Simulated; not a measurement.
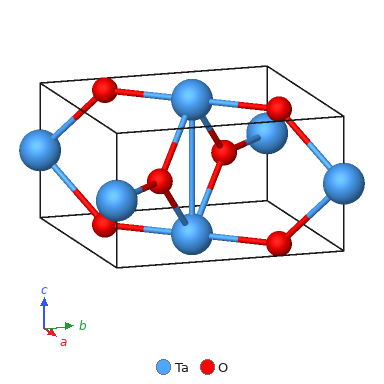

System: TaO₂, space group P4_2/mnm (No. 136). The picture shows the cell.

Starting cell:
```yaml
crystal:
  lattice:
    - [4.95094, 0.00000, 0.00000]
    - [0.00000, 4.95094, 0.00000]
    - [0.00000, 0.00000, 2.85082]
  atoms:
    - { symbol: Ta, position: [0.00000, 0.00000, 0.50000] }
    - { symbol: Ta, position: [0.50000, 0.50000, 0.00000] }
    - { symbol: O, position: [0.71344, 0.28656, 0.50000] }
    - { symbol: O, position: [0.28656, 0.71344, 0.50000] }
    - { symbol: O, position: [0.21344, 0.21344, 0.00000] }
    - { symbol: O, position: [0.78656, 0.78656, 0.00000] }
```

Computed with an electronic-structure code: one atom of a crystal moved along a line, all else fixed, by plane-wave density functional theory with PAW datasets, free energies less that of the undisturbed cell, pressure positive in compression; scalar-relativistic. Level: PBEsol, no spin polarisation.

wave cutoff 420 eV; k mesh 10×10×16; occupations Gaussian; smearing width 0.15 eV; k shift (0, 0, 0) (mesh steps); start relaxed; moved atom 1; direction (0, 0, 1) (Cartesian unit vector).

The points at displacement −0.4, 0.2 and 0.6 follow from computed ones by symmetry.

Describe the result: the energy change, force along the direction (sum over moved atoms) and pressure against displacement. The displacement takes the values −0.6, −0.4, −0.2, 0.0, 0.2, 0.3, 0.4, 0.5, 0.6 Å.

The energy rises on both sides of the starting structure, which is therefore a minimum along this path. The energy change is 2.35 eV/cell at displacement −0.6 Å and 2.35 eV/cell at 0.6 Å; the lowest computed point is at displacement 0.0 Å (0.00 eV/cell). The force along the direction (sum over moved atoms) falls from 9.2 eV/Å at displacement −0.6 Å to −9.2 eV/Å at 0.6 Å, and changes sign near 0.0 Å. The pressure goes from 21.2 GPa at displacement −0.6 Å to 21.2 GPa at 0.6 Å, not monotonically, with a low of 0.0 GPa at 0.0 Å.

```csv
displacement (Å),energy change (eV/cell),force along the direction (sum over moved atoms) (eV/Å),pressure (GPa)
-0.6,2.35,9.2,21.2
-0.4,0.94,5.1,9.4
-0.2,0.22,2.2,2.3
0.0,0.00,0.0,0.0
0.2,0.22,-2.2,2.3
0.3,0.51,-3.6,5.2
0.4,0.94,-5.1,9.4
0.5,1.54,-7.0,14.7
0.6,2.35,-9.2,21.2
```

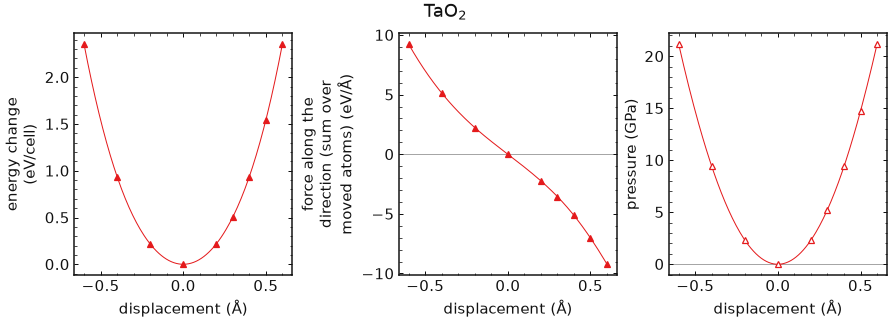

Time and hardware: 6 of the runs behind this (PBEsol single point; inputs of 6 atoms) took 2.8 to 31 s of wall time each (median 23 s), on 1 to 2 threads of AMD EPYC 9R45 (Zen 5) or Intel Xeon 6975P-C (Granite Rapids). Launch command of the longest: `dft run input.yaml --threads 1 --pin off --max-ram 2560MiB --backend cpu --events-out ev --progress --plain --runs-dir out`. The hosts were shared, and the program was a development build.
